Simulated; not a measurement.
Geometry relaxation, with input and output: SnS (part 3 of 3)

The same run, continued: SnS (slab, 12 atoms in the cell); DFT PBEsol, scalar-relativistic, plane waves, PAW, no spin polarisation; cutoff 420 eV, 7×5×1 k-mesh, Gaussian smearing of 0.05 eV. The structure derives from an entry of the Crystallography Open Database. It belongs to a series of runs on one base structure; here: (1 1 0) slab, atoms relaxed.

Geometry of the input (Å; fractional positions):
```
4.0584  0.0000  0.0000
0.0000  5.7394  0.0000
0.0000  0.0000  25.1459
Sn 0.5000  0.0000  0.2983
S  0.5000  0.5000  0.2983
Sn 0.0000  0.5000  0.3790
S  0.0000  0.0000  0.3790
Sn 0.5000  0.0000  0.4597
S  0.5000  0.5000  0.4597
Sn 0.0000  0.5000  0.5403
S  0.0000  0.0000  0.5403
Sn 0.5000  0.0000  0.6210
S  0.5000  0.5000  0.6210
Sn 0.0000  0.5000  0.7017
S  0.0000  0.0000  0.7017
```

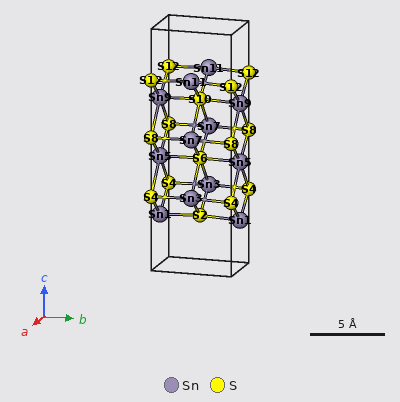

*The geometry at step 3 of the log (ball-and-stick view of the cell of the calculation, with the vacuum cut short, seen slightly off an axis; atoms are numbered from 1 in the order of the input).*

Output, continued
```
relax step   6: F+E_penalty+E_count = -41012.55782194 eV  Δ(F+E_penalty+E_count) = -2.261e-3 eV  max|allowed force component| = 1.407e-2 eV/Å  Δτ_max = 0.0169 Å  (6 SCF iters, dr2 threshold 1.57e-6 eV, accepted)
iter 1 solved again at ethr=1.27e-9 eV; its pass at ethr=3.10e-3 eV (dr2=1.52e-6 eV) is discarded
SCF iter   1: F=—  HF=-41012.557675 eV  |F-HF|=—  |Δ(HF+E_count)|=         —  Δρ=1.59e-5  dr2=1.53e-6  ethr=1.27e-9  p=-0.000 e·Å  D=-2.93e-5 V/Å  ΔV_dip=0.00 eV  dr2_dipole=2.70e-7  V_vac-E_F(+/−)=4.05/4.05 eV  ⟨swp⟩=1.0  Hψ=2088  notcnv=0
efield: sawtooth ramp at fractional position 0.9800 (handed on by an earlier solve), width 0.0400; the density the first Hamiltonian is built on has a dipole p = -0.000 e·Å; the dipole correction subtracts the counter field D = -2.93e-5 V/Å, which shifts the + side's vacuum level by +0.00 eV against the − side's; the planar-averaged density in the ramp window peaks in size at 1.6e-7 e/Å³
preconditioner: auto → Resta (q_TF=auto, 2.095 Å⁻¹)  ε∞=2.1  [insulator: Δε(μ)=0.622 eV  Ē_g=16.002 eV  σ=0.050 eV  W_gap=1.00  n_scr=96 (ndim 8)  ℏωp=16.8 eV  f_vac=0.458  D(μ)=0.00/eV (n_scr^D=0)  ε∞_Penn≈2.1  vacuum switching on, ρ_ref=1.9e-2 e/Å³]
SCF iter   2: F=—  HF=-41012.557823 eV  |F-HF|=—  |Δ(HF+E_count)|=   1.48e-4  Δρ=9.41e-6  dr2=2.54e-6  ethr=1.27e-9  p=0.000 e·Å  D=7.20e-5 V/Å  ΔV_dip=-0.00 eV  dr2_dipole=1.68e-6  V_vac-E_F(+/−)=4.05/4.05 eV  ⟨swp⟩=2.0  Hψ=1018  notcnv=0
SCF iter   3: F=—  HF=-41012.557823 eV  |F-HF|=—  |Δ(HF+E_count)|=   9.59e-8  Δρ=7.56e-6  dr2=2.64e-6  ethr=1.27e-9  p=-0.000 e·Å  D=-7.75e-5 V/Å  ΔV_dip=0.00 eV  dr2_dipole=1.89e-6  V_vac-E_F(+/−)=4.05/4.05 eV  ⟨swp⟩=2.0  Hψ=1008  notcnv=0
SCF iter   4: F=-41012.557823 eV  HF=-41012.557823 eV  |F-HF|=1.89e-8  |Δ(HF+E_count)|=   2.20e-7  Δρ=2.11e-6  dr2=4.91e-8  ethr=8.33e-11  p=-0.000 e·Å  D=-5.90e-6 V/Å  ΔV_dip=0.00 eV  dr2_dipole=8.96e-9  V_vac-E_F(+/−)=4.05/4.05 eV  ⟨swp⟩=8.4  Hψ=6173  notcnv=0
SCF 7 converged in 4 iterations: F = -41012.557823 eV  dr2 = 4.91e-8
relax step   7: F+E_penalty+E_count = -41012.55782272 eV  Δ(F+E_penalty+E_count) = -7.791e-7 eV  max|allowed force component| = 1.391e-2 eV/Å  Δτ_max = 0.0000 Å  (4 SCF iters, accepted)
SCF converged after 4 iterations
Free energy (F): -41012.557823 eV
Harris-Foulkes:  -41012.557823 eV  (|F-HF|=1.89e-8)
Internal energy: -41012.557823 eV  (E = F + TS)
E sigma→0 (E₀):  -41012.557823 eV
Fermi energy:    2.305443 eV
Dipole field:    D = 0.000069 V/Å  (p = 0.000222 e·Å, saw-weighted, corrected)
Work function:   Φ+ = 4.0526 eV   Φ− = 4.0543 eV
Levels:          The Fermi level and band energies are counted from a zero that moves with the ramp; work functions are not
--- Per-component energies (eV) ---
  E_band       = -1381.017313
  E_kinetic    = 1749.422070
  E_local      = -65146.007325  (includes V_loc(G=0)·N_el)
  E_nonlocal   = -13.398692
  E_hartree    = 32630.039498
  E_xc         = -2853.826886
  E_vxc        = -1105.344775  (∫ρ·V_xc dr)
  E_paw        = -27875.850016  (= ΣΔE_a)
  E_vpaw       = -2125.793666  (= ΣTr[D̂ρ^β])
  E_aug_tail   = 0.000007  (compensation charges beyond the density's cutoff)
  E_efield     = 0.000000  (sawtooth field / dipole correction)
  E_vefield    = 0.000000  (∫n·V_field dr)
  E_ewald      = 20494.982788
  E_core_change = 2.080734  (= ΣΔE_core)
  E_smearing   = -0.000000  (= −TS)
  E_closure    = -0.000000  (closes the sum)
  Σ components = -41012.557823   (vs F -41012.557823, Δ=0.00e0)
--- Forces (eV/Å), atoms counted from 1 ---
  atom   1  Sn     0.00000000    -0.00000000    -0.01349697
  atom   2  S      0.00000000     0.00000000    -0.00246235
  atom   3  Sn    -0.00000000     0.00000000     0.01097566
  atom   4  S     -0.00000000    -0.00000000     0.01366639
  atom   5  Sn    -0.00000000    -0.00000000     0.00094945
  atom   6  S     -0.00000000    -0.00000000     0.00073572
  atom   7  Sn     0.00000000    -0.00000000    -0.00162252
  atom   8  S      0.00000000     0.00000000    -0.00112269
  atom   9  Sn     0.00000000    -0.00000000    -0.01033125
  atom  10  S      0.00000000    -0.00000000    -0.01379517
  atom  11  Sn    -0.00000000     0.00000000     0.01391392
  atom  12  S     -0.00000000    -0.00000000     0.00257880
  max |Σ_I F_I| component: 1.10e-5 eV/Å
--- Band table (eV; the first three rows and the last of 12) ---
  k-point 0: bands = ["-19.5654", "-19.5654", "-19.5373", "-19.5372", "-19.5284", "-19.5283", "-19.5119", "-19.5118", "-19.5107", "-19.5106", "-19.4753", "-19.4443", "-19.4313", "-19.4234", "-19.4195", "-19.4147", "-19.4115", "-19.4064", "-19.4055", "-19.3990", "-19.2977", "-19.2975", "-19.2564", "-19.2563", "-19.2481", "-19.2479", "-19.2343", "-19.2342", "-19.2205", "-19.2202", "-11.9355", "-11.7469", "-11.5579", "-10.4062", "-10.2396", "-10.2383", "-5.7230", "-5.0883", "-4.3571", "-4.0469", "-3.7033", "-3.4111", "-3.3937", "-3.1222", "-2.8693", "-1.8264", "-1.5874", "-1.3114", "-1.2684", "-1.0801", "-0.6346", "-0.4190", "-0.3496", "-0.3479", "-0.1183", "-0.0053", "0.2517", "0.7048", "1.1037", "1.5378", "2.8247", "3.3489", "3.9296", "4.1256", "4.2335", "4.6833", "4.8808", "5.0322", "5.1547", "5.4063", "5.9111", "6.0088"]
  k-point 1: bands = ["-19.5643", "-19.5642", "-19.5373", "-19.5373", "-19.5284", "-19.5283", "-19.5116", "-19.5115", "-19.5108", "-19.5107", "-19.4711", "-19.4461", "-19.4310", "-19.4226", "-19.4221", "-19.4126", "-19.4111", "-19.4082", "-19.4052", "-19.3985", "-19.2967", "-19.2965", "-19.2564", "-19.2563", "-19.2484", "-19.2482", "-19.2342", "-19.2341", "-19.2204", "-19.2202", "-11.8231", "-11.6453", "-11.4641", "-10.5774", "-10.3969", "-10.3811", "-5.8463", "-5.2592", "-4.7180", "-4.5772", "-3.9627", "-3.4326", "-2.6861", "-2.6584", "-2.4917", "-1.7112", "-1.4823", "-1.2116", "-1.1338", "-0.5070", "-0.4737", "-0.3771", "-0.2587", "-0.1282", "0.0071", "0.2838", "0.3683", "0.9264", "1.0948", "1.7027", "2.6163", "2.9965", "3.4665", "3.9614", "4.1565", "4.2108", "4.6873", "4.9011", "5.0417", "5.2919", "5.5600", "5.5860"]
  k-point 2: bands = ["-19.5624", "-19.5623", "-19.5375", "-19.5374", "-19.5285", "-19.5284", "-19.5109", "-19.5109", "-19.5108", "-19.5108", "-19.4613", "-19.4517", "-19.4297", "-19.4267", "-19.4185", "-19.4134", "-19.4107", "-19.4104", "-19.4023", "-19.3995", "-19.2950", "-19.2949", "-19.2565", "-19.2564", "-19.2488", "-19.2487", "-19.2341", "-19.2339", "-19.2202", "-19.2200", "-11.5137", "-11.3927", "-11.2337", "-10.9883", "-10.7346", "-10.6903", "-5.8058", "-5.3578", "-5.1981", "-4.7577", "-4.6821", "-4.2242", "-1.4035", "-1.4032", "-1.2973", "-1.2371", "-1.1428", "-0.9835", "-0.8627", "-0.7129", "-0.5639", "-0.5493", "-0.4296", "-0.2969", "0.3506", "0.6635", "0.9339", "1.3089", "1.6706", "1.9947", "2.6291", "2.7159", "3.4105", "3.4862", "3.8870", "3.9817", "4.1083", "4.3749", "4.3820", "4.6189", "4.8740", "5.0502"]
  k-point 11: bands = ["-19.5596", "-19.5595", "-19.5381", "-19.5380", "-19.5353", "-19.5352", "-19.5102", "-19.5101", "-19.5025", "-19.5024", "-19.4477", "-19.4421", "-19.4391", "-19.4355", "-19.4280", "-19.4277", "-19.4101", "-19.4095", "-19.3887", "-19.3882", "-19.2789", "-19.2788", "-19.2639", "-19.2638", "-19.2557", "-19.2556", "-19.2474", "-19.2473", "-19.2043", "-19.2041", "-10.8706", "-10.8273", "-10.6825", "-10.6209", "-10.3104", "-10.2986", "-6.0424", "-5.9324", "-5.7472", "-5.6552", "-5.4756", "-5.3770", "-2.8024", "-2.3758", "-2.0849", "-1.6887", "-1.6755", "-1.4282", "-1.1518", "-0.8179", "-0.7715", "-0.7596", "-0.5088", "-0.3650", "0.4385", "0.6424", "0.7376", "0.8621", "1.2045", "1.2141", "2.9515", "3.0177", "3.5783", "3.6228", "3.9344", "4.0682", "4.1672", "4.2606", "4.5045", "4.9867", "5.1177", "5.2989"]
--- Relaxed structure (7 steps of the walk, 7 accepted, 0 SCFs on fresh bases) ---
  F+E_penalty+E_count = -41012.55782272 eV   max|allowed force component| = 1.391e-2 eV/Å
  atoms:
    - { symbol: Sn, position: [0.49999999999999994, -1.3210936242860789e-33, 0.2901067680209601] }
    - { symbol: S, position: [0.49999999999999994, 0.5, 0.30256436472499754] }
    - { symbol: Sn, position: [3.142319291619046e-18, 0.5, 0.36981941250003997] }
    - { symbol: S, position: [7.444593595244478e-18, -3.507371831609195e-33, 0.357311002518286] }
    - { symbol: Sn, position: [0.49999999999999994, 1.5694761911628595e-35, 0.4597196236677118] }
    - { symbol: S, position: [0.49999999999999994, 0.5, 0.4717236206193754] }
    - { symbol: Sn, position: [1.6872463894577757e-20, 0.5, 0.5402991532860402] }
    - { symbol: S, position: [4.145857120655765e-18, -1.9525194465767322e-33, 0.528294564724214] }
    - { symbol: Sn, position: [0.49999999999999994, 1.4779176025614106e-33, 0.6301693736355803] }
    - { symbol: S, position: [0.49999999999999994, 0.5, 0.6426824725607513] }
    - { symbol: Sn, position: [-2.8011320537435753e-18, 0.5, 0.7098850379953072] }
    - { symbol: S, position: [1.4846402828915554e-18, -7.005614749357929e-34, 0.6974246057467361] }
```

Trajectory as extended XYZ (Å, eV, eV/Å), 7 frames, from step=1 to step=7
```
12
Lattice="4.0584 0.0000 0.0000 0.0000 5.7394 0.0000 0.0000 0.0000 25.1459" Properties=species:S:1:pos:R:3:forces:R:3 step=1 energy=-41011.72497
Sn    2.0292    0.0000    7.5000    0.0000   0.0000   0.5883
S     2.0292    2.8697    7.5000    0.0000   0.0000   0.7760
Sn    0.0000    2.8697    9.5292    0.0000   0.0000  -1.0490
S     0.0000    0.0000    9.5292    0.0000   0.0000  -0.7461
Sn    2.0292    0.0000   11.5584    0.0000   0.0000   0.4046
S     2.0292    2.8697   11.5584    0.0000   0.0000   0.4488
Sn    0.0000    2.8697   13.5876    0.0000   0.0000  -0.4044
S     0.0000    0.0000   13.5876    0.0000   0.0000  -0.4489
Sn    2.0292    0.0000   15.6167    0.0000   0.0000   1.0492
S     2.0292    2.8697   15.6167    0.0000   0.0000   0.7460
Sn    0.0000    2.8697   17.6459    0.0000   0.0000  -0.5883
S     0.0000    0.0000   17.6459    0.0000   0.0000  -0.7761
12
Lattice="4.0584 0.0000 0.0000 0.0000 5.7394 0.0000 0.0000 0.0000 25.1459" Properties=species:S:1:pos:R:3:forces:R:3 step=2 energy=-41012.30481
Sn    2.0292    0.0000    7.6785    0.0000   0.0000  -0.1192
S     2.0292    2.8697    7.6915    0.0000   0.0000  -0.2780
Sn    0.0000    2.8697    9.3741    0.0000   0.0000   0.2881
S     0.0000    0.0000    9.4473    0.0000   0.0000  -0.3345
Sn    2.0292    0.0000   11.6306    0.0000   0.0000   0.4959
S     2.0292    2.8697   11.6061    0.0000   0.0000   0.4644
Sn    0.0000    2.8697   13.5154    0.0000   0.0000  -0.4967
S     0.0000    0.0000   13.5398    0.0000   0.0000  -0.4635
Sn    2.0292    0.0000   15.7718    0.0000   0.0000  -0.2889
S     2.0292    2.8697   15.6987    0.0000   0.0000   0.3351
Sn    0.0000    2.8697   17.4674    0.0000   0.0000   0.1190
S     0.0000    0.0000   17.4544    0.0000   0.0000   0.2788
12
Lattice="4.0584 0.0000 0.0000 0.0000 5.7394 0.0000 0.0000 0.0000 25.1459" Properties=species:S:1:pos:R:3:forces:R:3 step=3 energy=-41012.49459
Sn    2.0292    0.0000    7.5361    0.0000   0.0000  -0.1021
S     2.0292    2.8697    7.6711    0.0000   0.0000  -0.1216
Sn    0.0000    2.8697    9.3578    0.0000   0.0000   0.0951
S     0.0000    0.0000    9.2540    0.0000   0.0000  -0.0687
Sn    2.0292    0.0000   11.6606    0.0000   0.0000  -0.0332
S     2.0292    2.8697   11.7162    0.0000   0.0000   0.1346
Sn    0.0000    2.8697   13.4852    0.0000   0.0000   0.0352
S     0.0000    0.0000   13.4298    0.0000   0.0000  -0.1365
Sn    2.0292    0.0000   15.7881    0.0000   0.0000  -0.0938
S     2.0292    2.8697   15.8919    0.0000   0.0000   0.0676
Sn    0.0000    2.8697   17.6098    0.0000   0.0000   0.1029
S     0.0000    0.0000   17.4749    0.0000   0.0000   0.1204
12
Lattice="4.0584 0.0000 0.0000 0.0000 5.7394 0.0000 0.0000 0.0000 25.1459" Properties=species:S:1:pos:R:3:forces:R:3 step=4 energy=-41012.55145
Sn    2.0292    0.0000    7.3541    0.0000   0.0000  -0.0230
S     2.0292    2.8697    7.6033    0.0000   0.0000   0.0576
Sn    0.0000    2.8697    9.3081    0.0000   0.0000   0.0067
S     0.0000    0.0000    9.0581    0.0000   0.0000  -0.0673
Sn    2.0292    0.0000   11.5557    0.0000   0.0000   0.0603
S     2.0292    2.8697   11.8605    0.0000   0.0000  -0.0362
Sn    0.0000    2.8697   13.5907    0.0000   0.0000  -0.0630
S     0.0000    0.0000   13.2854    0.0000   0.0000   0.0384
Sn    2.0292    0.0000   15.8379    0.0000   0.0000  -0.0085
S     2.0292    2.8697   16.0876    0.0000   0.0000   0.0687
Sn    0.0000    2.8697   17.7918    0.0000   0.0000   0.0221
S     0.0000    0.0000   17.5425    0.0000   0.0000  -0.0559
12
Lattice="4.0584 0.0000 0.0000 0.0000 5.7394 0.0000 0.0000 0.0000 25.1459" Properties=species:S:1:pos:R:3:forces:R:3 step=5 energy=-41012.55556
Sn    2.0292    0.0000    7.2858    0.0000   0.0000   0.0457
S     2.0292    2.8697    7.6210    0.0000   0.0000   0.0078
Sn    0.0000    2.8697    9.3164    0.0000   0.0000  -0.0550
S     0.0000    0.0000    8.9815    0.0000   0.0000   0.0004
Sn    2.0292    0.0000   11.5757    0.0000   0.0000  -0.0770
S     2.0292    2.8697   11.8519    0.0000   0.0000  -0.0005
Sn    0.0000    2.8697   13.5702    0.0000   0.0000   0.0788
S     0.0000    0.0000   13.2942    0.0000   0.0000  -0.0015
Sn    2.0292    0.0000   15.8293    0.0000   0.0000   0.0570
S     2.0292    2.8697   16.1647    0.0000   0.0000  -0.0017
Sn    0.0000    2.8697   17.8601    0.0000   0.0000  -0.0448
S     0.0000    0.0000   17.5248    0.0000   0.0000  -0.0092
12
Lattice="4.0584 0.0000 0.0000 0.0000 5.7394 0.0000 0.0000 0.0000 25.1459" Properties=species:S:1:pos:R:3:forces:R:3 step=6 energy=-41012.55782
Sn    2.0292    0.0000    7.2950    0.0000   0.0000  -0.0135
S     2.0292    2.8697    7.6083    0.0000   0.0000  -0.0025
Sn    0.0000    2.8697    9.2995    0.0000   0.0000   0.0112
S     0.0000    0.0000    8.9849    0.0000   0.0000   0.0136
Sn    2.0292    0.0000   11.5601    0.0000   0.0000   0.0012
S     2.0292    2.8697   11.8619    0.0000   0.0000   0.0004
Sn    0.0000    2.8697   13.5863    0.0000   0.0000  -0.0015
S     0.0000    0.0000   13.2845    0.0000   0.0000  -0.0011
Sn    2.0292    0.0000   15.8462    0.0000   0.0000  -0.0103
S     2.0292    2.8697   16.1609    0.0000   0.0000  -0.0139
Sn    0.0000    2.8697   17.8507    0.0000   0.0000   0.0141
S     0.0000    0.0000   17.5374    0.0000   0.0000   0.0024
12
Lattice="4.0584 0.0000 0.0000 0.0000 5.7394 0.0000 0.0000 0.0000 25.1459" Properties=species:S:1:pos:R:3:forces:R:3 step=7 energy=-41012.55782
Sn    2.0292    0.0000    7.2950    0.0000   0.0000  -0.0135
S     2.0292    2.8697    7.6083    0.0000   0.0000  -0.0025
Sn    0.0000    2.8697    9.2995    0.0000   0.0000   0.0110
S     0.0000    0.0000    8.9849    0.0000   0.0000   0.0137
Sn    2.0292    0.0000   11.5601    0.0000   0.0000   0.0009
S     2.0292    2.8697   11.8619    0.0000   0.0000   0.0007
Sn    0.0000    2.8697   13.5863    0.0000   0.0000  -0.0016
S     0.0000    0.0000   13.2845    0.0000   0.0000  -0.0011
Sn    2.0292    0.0000   15.8462    0.0000   0.0000  -0.0103
S     2.0292    2.8697   16.1609    0.0000   0.0000  -0.0138
Sn    0.0000    2.8697   17.8507    0.0000   0.0000   0.0139
S     0.0000    0.0000   17.5374    0.0000   0.0000   0.0026
```

Summary

- outcome: converged
- electrons treated: 120
- free energy: −41012.5578 eV
- vacuum level above the Fermi level, top face: 4.05 eV
- vacuum level above the Fermi level, bottom face: 4.05 eV
- Fermi energy: 2.305 eV
- gap on the k-point mesh: 0.62 eV
- final volume: 585.72 Å³
- work function (upper face): 4.05 eV
- largest force (length of the vector) at the end: 0.014 eV/Å
- hardware: 1 thread of Arm Neoverse V1, 24 GiB of memory available, shared host
- wall time: 9.4 min
- peak memory: 0.83 GiB
